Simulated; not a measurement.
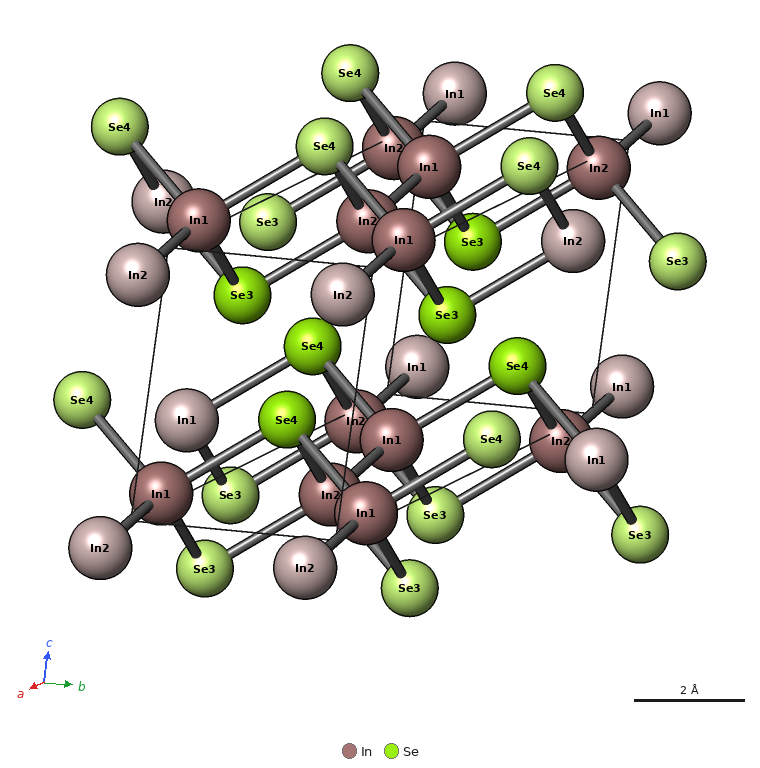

Figure 1. The structure as given in the input (ball-and-stick view of the cell 2 times as large as that of the calculation, set on its symmetry axes, seen slightly off an axis; neighbours outside the cell are drawn fainter; atoms are numbered from 1 in the order of the input). Near neighbours in the crystal (not all of them lie inside the picture): In has 1 In at 2.80 Å and 3 Se at 2.68 to 2.69 Å; Se has 3 In at 2.68 to 2.69 Å.

**Mending a single-point calculation on InSe**

System: InSe (4 atoms in the cell).
Method of run 1: DFT, r2SCAN, plane waves, PAW.

The structure derives from an entry of the Crystallography Open Database. Text and figures count atoms from 1; the logs count them from 0 in places.

### The input, run 1
```yaml
crystal:
  lattice:
    - [5.8153674472, -2.0505493954, -0.0768518374]
    - [5.8153674472, 2.0505493954, -0.0768518374]
    - [-1.642382698, 0.0, 4.802256475]
  atoms:
    - { symbol: In, position: [0.8881706587, 0.8881706587, 0.0478327468] }
    - { symbol: In, position: [0.1118293413, 0.1118293413, 0.9521672532] }
    - { symbol: Se, position: [0.6618440279, 0.6618440279, 0.6685497164] }
    - { symbol: Se, position: [0.3381559721, 0.3381559721, 0.3314502836] }
basis:
  ecutwfc: 500
kpoints:
  mp_grid: { grid: [8, 8, 6] }
hamiltonian:
  xc: r2scan
scf:
  occupations: { method: gaussian, width: 0.05 }
  mixing: { algorithm: anderson, beta: 1.5, ndim: 1, preconditioner: none }
  max_iter: 60
output:
  forces: true
  eigenvalues: true
  stress: true
```

Launched with:
```bash
dft run input.yaml --threads 1 --pin off --max-ram 2560MiB --backend cpu --events-out ev --progress --plain --runs-dir out
```

Hardware: 1 thread of Arm Neoverse V2, 112 GiB of memory available, shared host.

### Output (run 1)
```
Error: invalid value for `scf.mixing.beta`: must be finite and in (0, 1]; got 1.5
```

Q: Diagnose this run and give a change of the input that cures it.

A: The input was spoiled on purpose: mixing far too strong (`scf.mixing`). Undamped mixing lets the charge slosh. The program refused the input: “invalid value for `scf.mixing.beta`: must be finite and in (0, 1]; got 1.5”

A run of the same system that converges differs from this input as follows (lines with − go, lines with + come):
```diff
-  mixing: { algorithm: anderson, beta: 1.5, ndim: 1, preconditioner: none }
-  max_iter: 60
```

### Output, shortened to warnings, some set-up lines, iterations and results (run 2)
```
Basis set: ecut = 500 eV, 2891 PW (Γ), exchange–correlation on 180×180×160 points (64 copies of the dense FFT grid, shifted against one another)
Symmetry: 4 space group operations
k-points: 114 of 384
Initial density: superposition of atomic densities (neutral atoms: chi_scale 0, normalization atom), corrected by the library's trained network
[...]
SCF iter   1: F=—  HF=-22182.481996 eV  |F-HF|=—  |Δ(HF+E_count)|=         —  Δρ=6.87e-3  dr2=4.51e-2  dr2_τ=1.39e-2  ethr=1.77e-3  ⟨swp⟩=7.0  Hψ=17145  notcnv=0
SCF iter   2: F=—  HF=-22182.493171 eV  |F-HF|=—  |Δ(HF+E_count)|=   1.12e-2  Δρ=2.87e-3  dr2=8.36e-3  dr2_τ=3.43e-4  ethr=7.77e-5  ⟨swp⟩=2.0  Hψ=7614  notcnv=0  defer=188
SCF iter   3: F=—  HF=-22182.493484 eV  |F-HF|=—  |Δ(HF+E_count)|=   3.13e-4  Δρ=8.14e-4  dr2=7.02e-4  dr2_τ=1.54e-5  ethr=1.44e-5  ⟨swp⟩=3.0  Hψ=6004  notcnv=0  defer=74
SCF iter   4: F=—  HF=-22182.493625 eV  |F-HF|=—  |Δ(HF+E_count)|=   1.41e-4  Δρ=2.19e-4  dr2=4.79e-5  dr2_τ=1.72e-6  ethr=1.21e-6  ⟨swp⟩=3.0  Hψ=7108  notcnv=0  defer=74
SCF iter   5: F=—  HF=-22182.493637 eV  |F-HF|=—  |Δ(HF+E_count)|=   1.15e-5  Δρ=6.31e-5  dr2=5.20e-6  dr2_τ=1.79e-7  ethr=8.25e-8  ⟨swp⟩=2.0  Hψ=6485  notcnv=0  defer=74
SCF iter   6: F=—  HF=-22182.493639 eV  |F-HF|=—  |Δ(HF+E_count)|=   2.14e-6  Δρ=1.57e-5  dr2=3.62e-7  dr2_τ=8.93e-9  ethr=8.96e-9  ⟨swp⟩=2.0  Hψ=5828  notcnv=0  defer=74
SCF iter   7: F=-22182.493639 eV  HF=-22182.493639 eV  |F-HF|=5.59e-9  |Δ(HF+E_count)|=   3.08e-7  Δρ=3.83e-6  dr2=1.85e-8  dr2_τ=1.13e-9  ethr=1.72e-10  ⟨swp⟩=8.5  Hψ=16284  …
SCF 1 converged in 7 iterations: F = -22182.493639 eV  dr2 = 1.85e-8
SCF converged after 7 iterations
Free energy (F): -22182.493639 eV
Harris-Foulkes:  -22182.493639 eV  (|F-HF|=5.59e-9)
Internal energy: -22182.493639 eV  (E = F + TS)
E sigma→0 (E₀):  -22182.493639 eV
Fermi energy:    7.718668 eV
--- Per-component energies (eV) ---
  E_band       = -933.233823
  E_kinetic    = 722.214177
  E_local      = -7770.224496  (includes V_loc(G=0)·N_el)
  E_nonlocal   = -454.851966
  E_hartree    = 3590.346074
  E_xc         = -597.806054
  E_vxc        = -423.640130  (∫ρ·V_xc dr)
  E_paw        = -12219.337402  (= ΣΔE_a)
  E_vpaw       = -212.410300  (= ΣTr[D̂ρ^β])
  E_aug_tail   = -0.000399  (compensation charges beyond the density's cutoff)
  E_vtau       = 24.989218  (kinetic-family band-sum trace: ∫τ·v_τ [+ j·A + Jᵃ·Aᵃ] dr)
  E_ewald      = -5451.235124
  E_core_change = -1.598449  (= ΣΔE_core)
  E_smearing   = -0.000000  (= −TS)
  E_closure    = 0.000000  (closes the sum)
  Σ components = -22182.493639   (vs F -22182.493639, Δ=0.00e0)
--- Forces (eV/Å), atoms counted from 1 ---
  atom   1  In    -0.00273028     0.00000000    -0.00023193
  atom   2  In     0.00273028    -0.00000000     0.00023193
  atom   3  Se    -0.00362627     0.00000000     0.00054247
  atom   4  Se     0.00362627    -0.00000000    -0.00054247
  max |Σ_I F_I| component: 4.34e-19 eV/Å
--- Stress (GPa, compression-positive) ---
       -0.021762      -0.000000      -0.014412
       -0.000000       0.015160       0.000000
       -0.014412       0.000000       0.002816
  P = ⅓ Tr σ = -0.0013 GPa (-0.013 kbar)
```

### The two runs side by side

| quantity | run 1 | run 2 |
| --- | --- | --- |
| outcome | refused | converged |
| free energy per atom (eV) | – | −5545.6234 |
| gap on the mesh (eV) | – | 1.53 |
| pressure (GPa) | – | 0.00 |
| volume per atom (Å³) | – | 28.50 |
| largest force (eV/Å) | – | 0.004 |
| SCF iterations | – | 7 |
| irreducible k-points | – | 114 |
| plane waves at Γ | – | 2891 |
